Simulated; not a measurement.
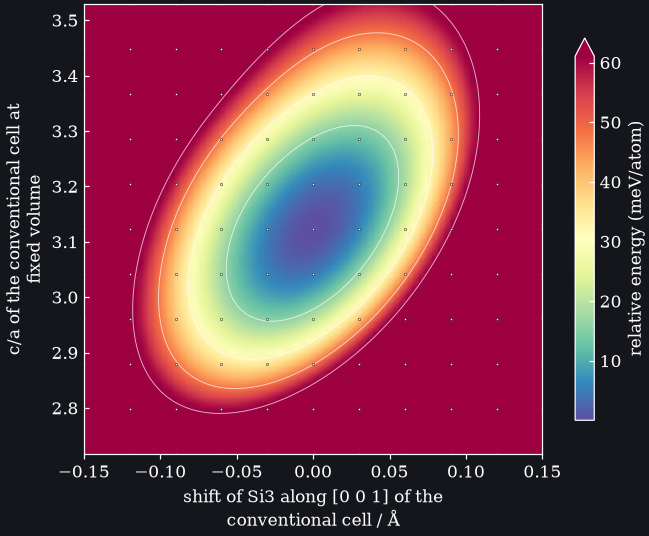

SrSi₂ (I4_1/amd, No. 141; 6 atoms in the cell). 
- The energy is mapped over a free internal coordinate and the cell.
- The first coordinate is: shift of Si3 along [0 0 1] of the conventional cell, Cartesian (0 0 1), its symmetry partners moved as symmetry demands (measured in the relaxed cell); the second: c/a of the conventional cell at fixed volume.
- Nothing is relaxed (all other coordinates fixed).
- Grid: 11 × 11 points.
- Points are written as (first, second).
- All energies are given in meV/atom relative to the lowest grid point.
- Method: DFT PBEsol, scalar-relativistic, plane waves, PAW. Settings: cutoff 420 eV, k-mesh 12×12×12, gaussian smearing 0.15 eV, no spin polarisation.

The picture shows a smooth colour map with a few white contour lines, dots at the grid points, one colour for all values above the top of the scale. Between grid points the surface is interpolated.

Q: Estimate the position of the minimum and the force constants in these coordinates.

A: The interpolated minimum is at the first coordinate ≈ 0.000 Å, the second coordinate ≈ 3.123. The curvatures there are about 77 eV/Å² and 8.2 eV, with a cross term of about −12 eV/Å (per cell of 6 atoms). Round the minimum the valley is somewhat tilted: raising the first coordinate shifts the best value of the second coordinate upwards (coupling k₁₂/√(k₁₁k₂₂) about −0.5).

Run time: the run behind this (6 atoms in its input) took 6.5 min of wall time on 4 threads of AMD EPYC 9R45 (Zen 5). The command was `dft run input.yaml --threads 4 --pin off --max-ram 8192MiB --backend cpu --events-out ev --progress --plain --runs-dir out`. The host was shared with other jobs. The program was a development build.
